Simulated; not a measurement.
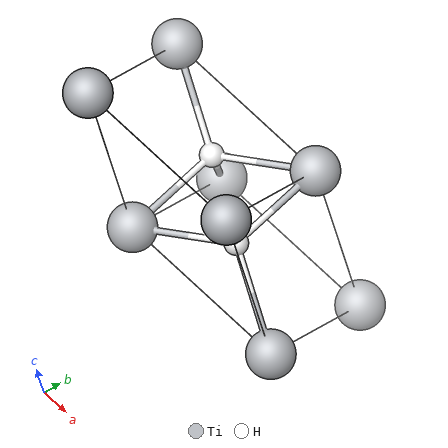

System: TiH₂, space group Fm-3m (No. 225). The picture shows the cell.

Structure:
```yaml
crystal:
  lattice:
    - [-1.53646, 1.53646, 2.17280]
    - [1.53646, -1.53646, 2.17280]
    - [1.53646, 1.53646, -2.17280]
  atoms:
    - { symbol: Ti, position: [0.00000, 0.00000, 0.00000] }
    - { symbol: H, position: [0.75000, 0.25000, 0.50000] }
    - { symbol: H, position: [0.25000, 0.75000, 0.50000] }
```

One of the inputs:
```
crystal:
  lattice:
    - [-1.5364598499, 1.5364598499, 2.1728036679]
    - [1.5364598499, -1.5364598499, 2.1728036679]
    - [1.5364598499, 1.5364598499, -2.1728036679]
  atoms:
    - { symbol: Ti, position: [0.0, 0.0, 0.0] }
    - { symbol: H, position: [0.75, 0.25, 0.5] }
    - { symbol: H, position: [0.25, 0.75, 0.5] }
basis:
  ecutwfc: 420
kpoints:
  mp_grid: { grid: [18, 18, 18] }
hamiltonian:
  xc: lda
scf:
  occupations: { method: fermi_dirac, width: 0.15 }
output:
  eigenvalues: true
phonons:
  method: dfpt
  eigenvectors: true
```

Command:
```bash
dft run input.yaml --threads 1 --pin off --max-ram 3072MiB --backend cpu --events-out ev --progress --plain --runs-dir out
```

Method: mode Grüneisen parameters, minus d ln(frequency) over d ln(volume), from cells at 0.98 and 1.02 times the rest volume with shape and atoms relaxed, modes matched by rank; plane waves with PAW datasets, Γ-centred k mesh. Level: LDA, no spin polarisation.

| setting | value |
| --- | --- |
| wave cutoff | 420 eV |
| k mesh | 18×18×18 |
| occupations | Fermi–Dirac |
| smearing width | 0.15 eV |
| phonon method | linear response |
| q mesh | 1×1×1 |

What does the calculation give for the mode Grüneisen parameters against frequency?

They run from 1.02 to 1.32; none is negative, so every mode shown stiffens under compression.

```json
{"at": "(0 0 0)", "frequency (cm⁻¹)": "1185.9", "γ": "1.32"}
{"at": "(0 0 0)", "frequency (cm⁻¹)": "1185.9", "γ": "1.32"}
{"at": "(0 0 0)", "frequency (cm⁻¹)": "1186.0", "γ": "1.32"}
{"at": "(0 0 0)", "frequency (cm⁻¹)": "1338.6", "γ": "1.02"}
{"at": "(0 0 0)", "frequency (cm⁻¹)": "1338.6", "γ": "1.02"}
{"at": "(0 0 0)", "frequency (cm⁻¹)": "1338.7", "γ": "1.02"}
```

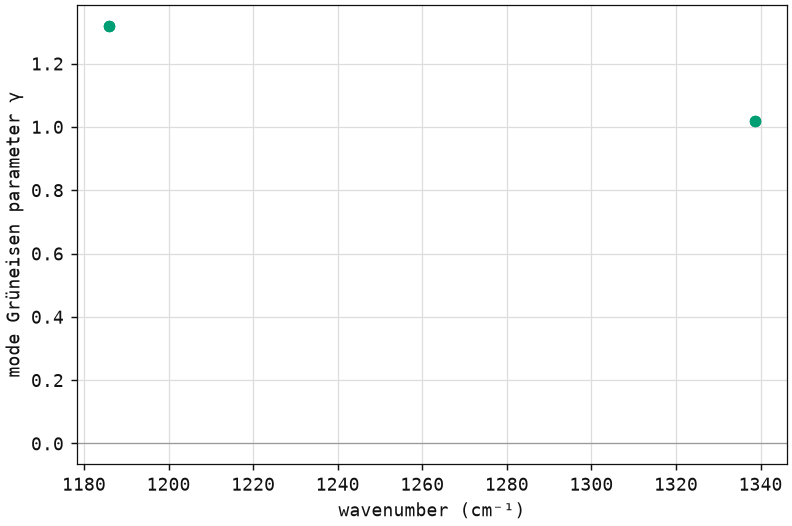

Note: metal sensitive to the k mesh.

Wall times: LDA fixed-volume relaxation (2 runs, 3 atoms), 12 to 14 s each; LDA cell relaxation (3 atoms), 68 s; LDA phonon run (3 runs), 73 to 76 s each. They ran on one thread of Arm Neoverse V2. Each time covers all that its run computed. The hosts were shared, and the program was a development build.
